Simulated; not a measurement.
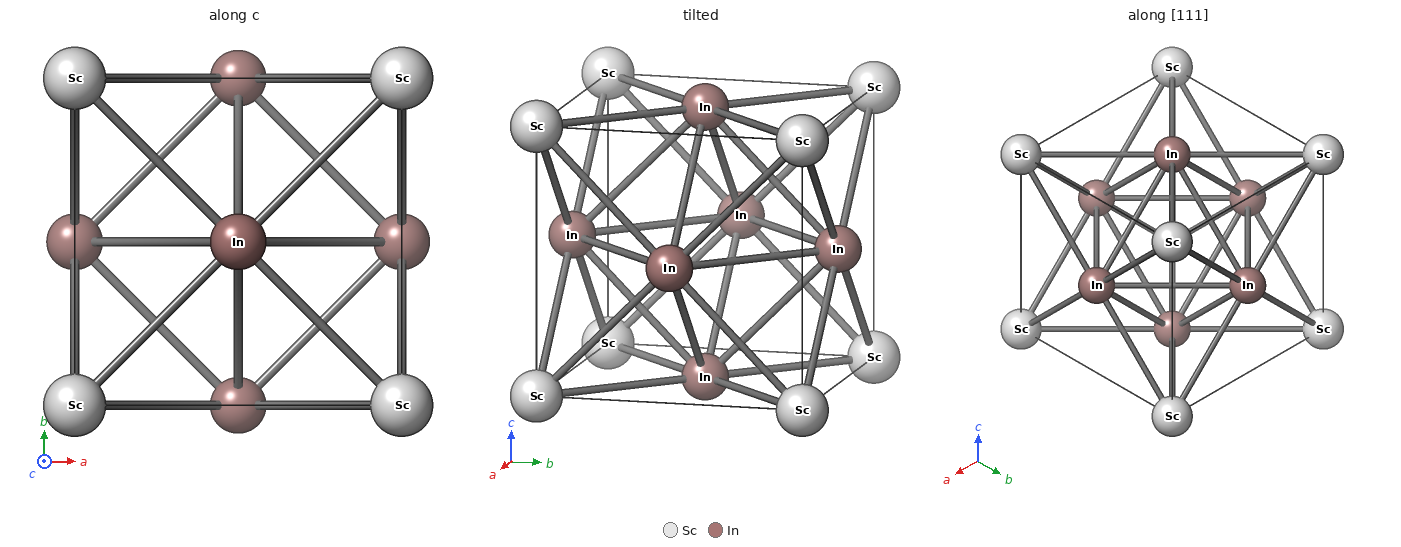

A ball-and-stick rendering, viewed along the c axis, slightly off an axis and along [111]. The frame is the conventional unit cell; atoms at its boundary are shown with their periodic copies.

Lattice: a = 4.46 Å, b = 4.46 Å, c = 4.46 Å, α = 90.00°, β = 90.00°, γ = 90.00°.

> Work out the formula from the picture.

ScIn₃. The cell holds 1 Sc, 3 In, counting shared atoms by their share.

> Which space group does it belong to?

Pm-3m (No. 221), with Sc on 1a and In on 3c.

> What structure family is shown?

Cu₃Au (L1₂) type.

> How is the structure connected?

The bonds build a three-dimensional framework.

Starting structure: a structure as deposited in the Crystallography Open Database. Earlier steps of the study may have refined or changed the cell and positions. It was set up as input for a calculation with the program.

Time and hardware: the PBE single point behind this (4 atoms in its input) lasted 0.03 s of wall time on one thread (processor not recorded). The program was a development build.
